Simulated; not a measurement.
NbRu: several calculations on one system

Part 1: Relaxation

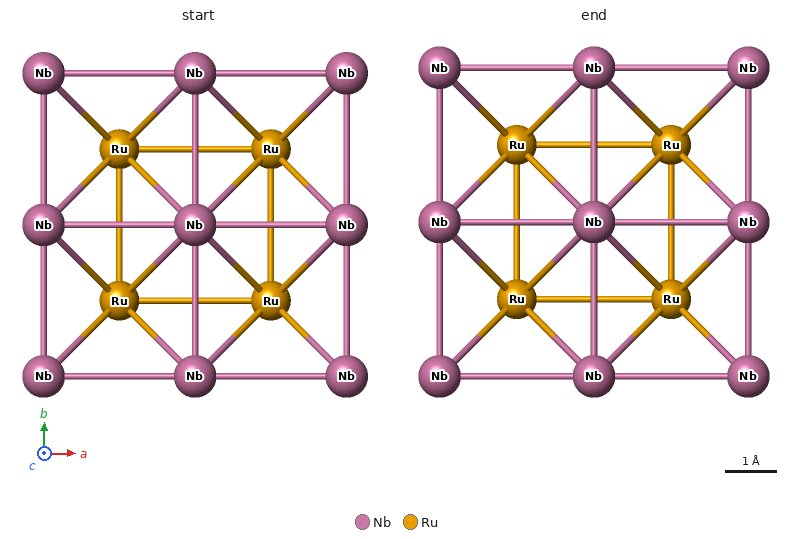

The structure of solid NbRu (set up in P4/mmm) (coarse preliminary run) before (left) and after (right) a relaxation, at one scale.

Style: ball-and-stick. Shown: the cell of the calculation, repeated 2 × 2 × 1 with one cell outlined, along the c axis.

The calculation used DFT r2SCAN, scalar-relativistic, plane waves, PAW. (plane-wave cutoff 500 eV; k-point mesh 6 × 6 × 6; occupations gaussian; smearing width 0.1 eV; no spin polarisation; cell and atoms relaxed; force threshold 0.05 eV/Å; at most 80 steps)

Q: Describe what moved and what it gained.

A: No atom moves by more than 0.005 Å relative to the cell. Cell: a = b 3.000 → 3.056 Å (+1.9 %), c 3.380 → 3.378 Å (−0.1 %). Volume +3.7 %. Some distances before and after: Nb–Nb 3.000 → 3.056 Å, Ru–Ru 3.000 → 3.056 Å, Nb–Ru 2.712 → 2.743 Å. The space group stays P4/mmm (No. 123). Over 2 accepted moves (4 points after the start) the energy falls by 35.2 meV per cell of the calculation. All forces vanish by symmetry, so only the cell relaxes. Pressure: 9.74 GPa at the start and −0.05 GPa at the end. The line search rejected the trial step at point 1 of the run, counted from 0. The SCF was repeated once at an unchanged geometry on a basis and grid sized afresh for the cell, which shifted the energy by 0.8 meV per cell of the calculation at most.

Part 2: Relaxation

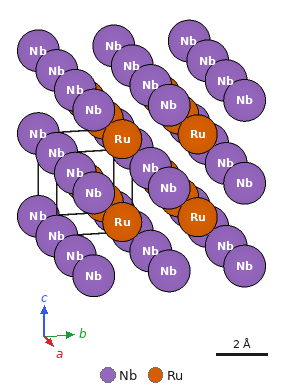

This is the input geometry for a relaxation of crystalline NbRu (set up in P4/mmm). A spheres-only model of the cell of the calculation, repeated 3 × 2 × 2 with one cell outlined, seen slightly off an axis.

The calculation used an electronic-structure code, DFT r2SCAN, scalar-relativistic, plane waves, PAW.

Input file:
```yaml
crystal:
  lattice:
    - [3.0561297795, 0.0, 0.0]
    - [0.0, 3.0561297795, 0.0]
    - [0.0, 0.0, 3.3778092519]
  atoms:
    - { symbol: Nb, position: [0.0, 0.0, 0.0] }
    - { symbol: Ru, position: [0.5, 0.5, 0.5] }
basis:
  ecutwfc: 500
kpoints:
  mp_grid: { grid: [14, 14, 12] }
hamiltonian:
  xc: r2scan
scf:
  occupations: { method: gaussian, width: 0.1 }
output:
  forces: true
  stress: true
  eigenvalues: true
relax:
  adjacent_minimum: "off"
  f_tol: 0.005
  max_steps: 80
  cell: { stress_tol: 0.05 }
```

Command:
```bash
dft run input.yaml --threads 1 --pin off --max-ram 2560MiB --backend cpu --events-out ev --progress --plain --runs-dir out
```

Q: Predict the outcome.

A: No atom moves by more than 0.005 Å relative to the cell. The drawn cell changes at constant volume: a = b 3.056 → 3.048 Å (−0.3 %), c 3.378 → 3.397 Å (+0.6 %). Some distances before and after: Nb1–Nb1 3.056 → 3.048 Å, Ru2–Ru2 3.056 → 3.048 Å. The space group stays P4/mmm (No. 123). The energy falls by 0.8 meV per cell of the calculation in 3 accepted moves (5 points after the start). All forces vanish by symmetry, so only the cell relaxes. The pressure goes from 0.06 to 0.00 GPa. The line search rejected the trial step at point 1 of the run, counted from 0. The SCF was repeated once at an unchanged geometry on a basis and grid sized afresh for the cell, which shifted the energy by less than 0.05 meV per cell of the calculation at most.

History of the run:

```json
{"step": "0", "E − E(0), meV/atom": "0.00", "pressure, GPa": "0.06", "volume, Å³/atom": "15.774", "note": ""}
{"step": "1", "E − E(0), meV/atom": "0.06", "pressure, GPa": "0.04", "volume, Å³/atom": "15.776", "note": "rejected"}
{"step": "2", "E − E(0), meV/atom": "-0.37", "pressure, GPa": "-0.07", "volume, Å³/atom": "15.783", "note": ""}
{"step": "3", "E − E(0), meV/atom": "-0.37", "pressure, GPa": "0.06", "volume, Å³/atom": "15.775", "note": ""}
{"step": "4", "E − E(0), meV/atom": "-0.37", "pressure, GPa": "0.00", "volume, Å³/atom": "15.779", "note": ""}
{"step": "5", "E − E(0), meV/atom": "-0.38", "pressure, GPa": "0.00", "volume, Å³/atom": "15.779", "note": "same geometry, new basis"}
```

Part 3: Series

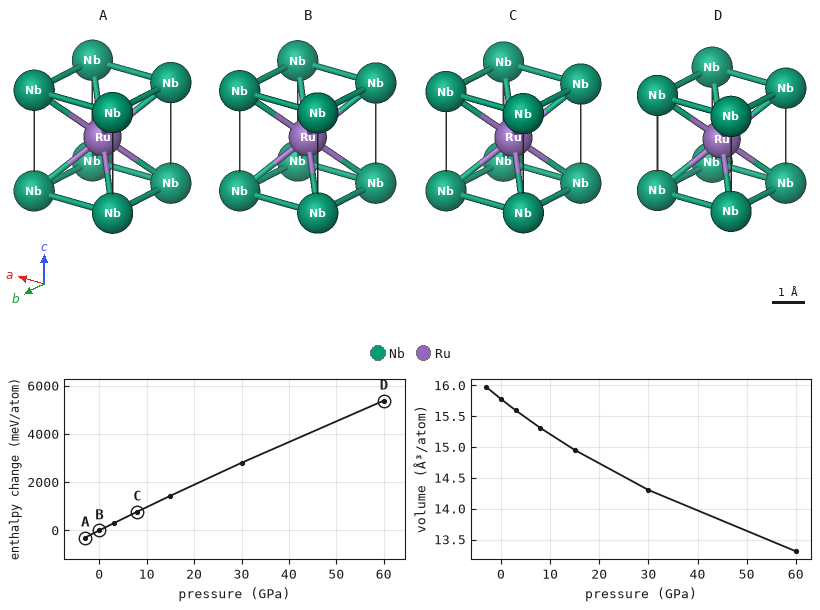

Members of a series of calculations on solid NbRu (set up in P4/mmm), marked on the first curve. The picture is a ball-and-stick view of the cell of the calculation, seen from a free direction.

Method: DFT r2SCAN, scalar-relativistic, plane waves, PAW. Settings: plane-wave cutoff 500 eV; occupations gaussian; smearing width 0.1 eV; no spin polarisation. The k-mesh is chosen for each cell (14×14×12, 14×14×14).

Q: How does the crystal respond to pressure?

A: The structure is relaxed at several pressures. A (pressure −3.0 GPa): enthalpy change −297 meV/atom, volume 15.97 Å³ per atom. B (pressure 0.0 GPa): enthalpy change 0.0 meV/atom, volume 15.78 Å³ per atom. C (pressure 8.0 GPa): enthalpy change 776 meV/atom, volume 15.31 Å³ per atom. D (pressure 60.0 GPa): enthalpy change 5384 meV/atom, volume 13.31 Å³ per atom. The rest compares A with D. The volume changes by −16.7 %, with a = b 3.060 → 2.874 Å (−6.1 %), c 3.412 → 3.222 Å (−5.6 %). Near-neighbour distances before and after: Nb–Nb 3.060 → 2.874 Å, Ru–Ru 3.060 → 2.874 Å, Nb–Ru 2.755 → 2.593 Å.

Run times: 8 of the runs behind this (inputs of 2 atoms) took 17 s to 1.7 min of wall time each (median 84 s), on one thread of Arm Neoverse V2. The hosts were shared, and the program was a development build.
